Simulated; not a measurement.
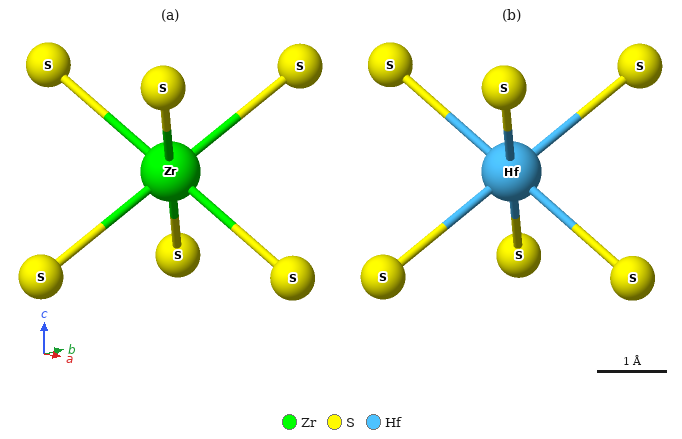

Left: perfect ZrS2. Right: the same region with one point defect, after relaxing the atoms in a supercell of 27 sites. Style: ball-and-stick. Shown: the atoms within 3.3 Å of one point, from a free direction.

All numbers below come from an electronic-structure code, DFT PBE, scalar-relativistic, plane waves, PAW. Settings: plane-wave cutoff 420 eV; k-point mesh 2 × 2 × 2; occupations gaussian; smearing width 0.01 eV; mesh shifted by (0.5, 0.5, 0.5); collinear spin. The cell is small and the k-mesh coarse, so the numbers are rough. A uniform background neutralises the charged cell. The axes drawn are those of the host's conventional cell.

> Which defect is it?

A zirconium atom is replaced by hafnium.

The charge state of the cell is −1.

> What does the relaxation do around it?

In the host the Zr atom has 6 S at 2.57 Å; the Hf atom ends with 6 S at 2.56 Å. Of the host's atoms, a sulfur atom moves furthest from its site, by 0.02 Å.

Limits of the set-up: layers or molecules are held without a dispersion correction, so any spacing between them is unreliable.

Wall time of the runs with 27 atoms in the input, where recorded: PBE single point, 9.1 s; PBE relaxation, 4.8 min. They ran on 4 threads of Arm Neoverse V1. Each time covers all that its run computed. The machines were shared, so the times are rough. The program was a development build.
